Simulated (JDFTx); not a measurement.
## HfB2: 7 runs along one coordinate

System: HfB2 (3 atoms in the cell).
Method: Kohn-Sham DFT of a periodic cell, PBE, PseudoDojo-SR-PBE-0.5-standard, no spin polarisation (JDFTx 1.7.0 (patched build)).

The 7 runs differ only in the geometry, by an even scaling of the cell at fixed fractional positions. The structure derives from an entry of the Crystallography Open Database.

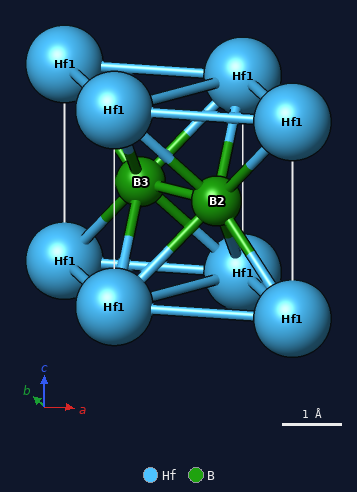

Figure 1. The structure of run 4 (ball-and-stick view of the cell of the calculation, seen slightly off an axis; atoms are numbered from 1 in the order of the input).

## Input of run 4
```
lattice \
    5.9337400313    -2.9668700157     0.0000000000 \
    0.0000000000     5.1387696066     0.0000000000 \
    0.0000000000     0.0000000000     6.5762469137
coords-type Lattice
ion Hf     0.0000000000     0.0000000000     0.0000000000 1
ion B      0.6666666667     0.3333333333     0.5000000000 1
ion B      0.3333333333     0.6666666667     0.5000000000 1

ion-species pseudo/Hf.upf
ion-species pseudo/B.upf
elec-cutoff 38
elec-ex-corr gga-PBE
kpoint-folding 10 10 8
elec-smearing Fermi 0.0018374661
elec-n-bands 15
electronic-SCF nIterations 100 energyDiffThreshold 1e-08
electronic-minimize nIterations 30 energyDiffThreshold 1e-7
forces-output-coords Cartesian

dump-name run.$VAR
dump End Ecomponents EigStats BandEigs Kpoints Forces Stress ElecDensity Dtot KEdensity
```

Command:
```bash
jdftx -c 1 -i HfB2.in -o HfB2.out
```

Run 3 differs from it as follows:
```diff
-    5.9337400313    -2.9668700157     0.0000000000 \
-    0.0000000000     5.1387696066     0.0000000000 \
-    0.0000000000     0.0000000000     6.5762469137
+    5.8939150728    -2.9469575365     0.0000000000 \
+    0.0000000000     5.1042801807     0.0000000000 \
+    0.0000000000     0.0000000000     6.5321096986
```

## Results, with one run withheld

```csv
run,volume per atom (Å³),"free energy per atom, from the lowest run given (meV)",pressure (GPa)
1,9.311,38.20,19.68
2,9.509,17.95,13.09
3,9.707,?,?
4,9.905,0.00,1.70
5,10.103,0.93,−3.22
6,10.301,7.66,−7.69
7,10.499,19.66,−11.74
```

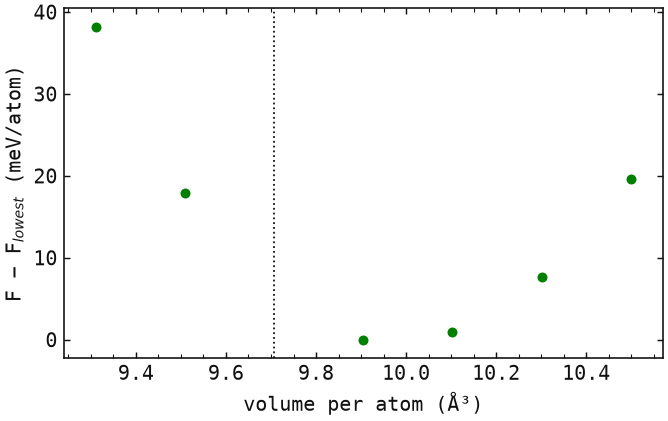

Figure 2. Free energy per atom of the runs given; the dotted line marks run 3.

Estimate the energy of run 3 from the others.

A cubic polynomial in V^(−2/3) (the Birch–Murnaghan form), fitted to the 6 runs given, misses them by under 0.01 meV per atom. With x = V^(−2/3) − 0.21655 Å⁻², it reads F = −0.17389 + 544.56 x + 3.7798e+05 x² − 1.257e+05 x³ (meV per atom). At run 3 it gives 5.46 meV per atom, and the run itself gives 5.45. The slope of the fit gives a pressure −dF/dV of 7.17 GPa there, and the run prints 7.12 GPa. The two needn't agree exactly: the fit is approximate, and the printed stress is taken on a finite basis. The fit has its minimum at 9.973 Å³ per atom, where V d²F/dV² gives 252 GPa. Cell shape and fractional positions are held, so this is the stiffness under even scaling; the relaxed bulk modulus wasn't computed.

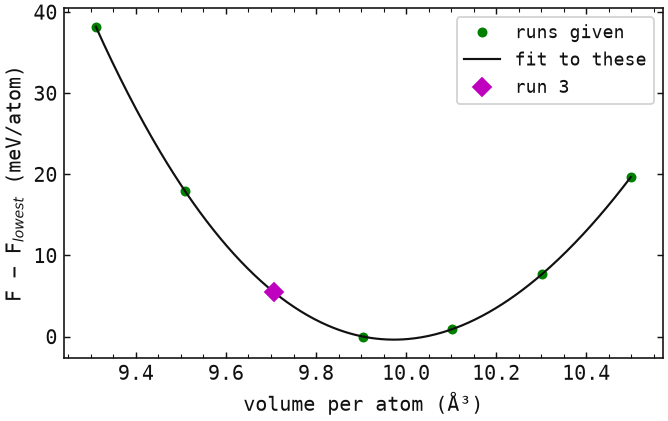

Figure 3. The fit and the withheld run.

## Some lines of the output (run 3)
```
[...]
unit cell volume = 196.513
     Etot =      -55.8869872626489581
        F =      -55.8870816190136352
	HOMO-LUMO gap: +0.011035
	Optical gap  : +0.012307 at state 32 ( [ +0.100000 +0.100000 +0.250000 ] spin 0 )
```

Notes: Spin–orbit coupling is left out, which matters for Hf.

Timing: 7 timed runs behind this (PBE equation of state; inputs of 3 atoms) took 90 s to 1.7 min of wall time each (median 98 s), on one thread of Arm Neoverse V1. The hosts were shared with other jobs, which can slow a run.
